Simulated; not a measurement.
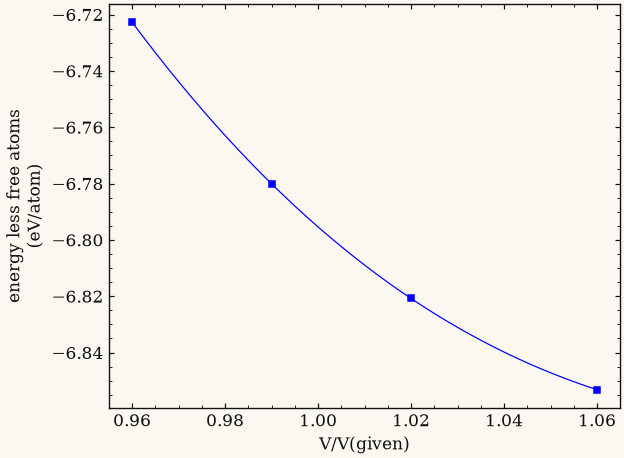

The picture above shows the energy less free atoms against V/V(given).

Method: periodic Kohn-Sham DFT of a crystal at fixed atoms, scaled to the stated factor times the given cell; pressure positive in compression, energy less spherical unpolarised free atoms. Level: LDA.

For which of these solids was it computed?
A. CaSi₂, P-3m1 (No. 164), 22.3 Å³/atom
B. TaF₃, Pm-3m (No. 221), 14.8 Å³/atom
C. SrCl₂, Fm-3m (No. 225), 28.2 Å³/atom

B, TaF₃: energy less free atoms from −6.8532 eV/atom to −6.7227 eV/atom. The others give: SrCl₂, energy less free atoms from −4.6928 eV/atom to −4.6367 eV/atom; CaSi₂, energy less free atoms from −5.1091 eV/atom to −5.0329 eV/atom.

For CaSi₂, limits of the calculation: the volumes run don't bracket the minimum of the energy, so any equilibrium value is extrapolated; the atomic fractions, and in a volume scan the shape, are frozen while scaling, which makes layered, chain and framework solids too stiff.

For SrCl₂, limits of the calculation: the volumes run don't bracket the minimum of the energy, so any equilibrium value is extrapolated.

For TaF₃, limits of the calculation: no spin-orbit coupling on heavy atoms; the volumes run don't bracket the minimum of the energy, so any equilibrium value is extrapolated.

Cost: 21 timed runs behind this (inputs of 3 to 4 atoms) needed 12 to 56 s of wall time each (median 29 s), on one thread of Arm Neoverse V1 or Arm Neoverse V2. Launch command: `dft run input.yaml --threads 1 --pin off --max-ram 4096MiB --backend cpu --events-out ev --progress --plain --runs-dir out`. The hosts were shared with other jobs. The program was a development build.
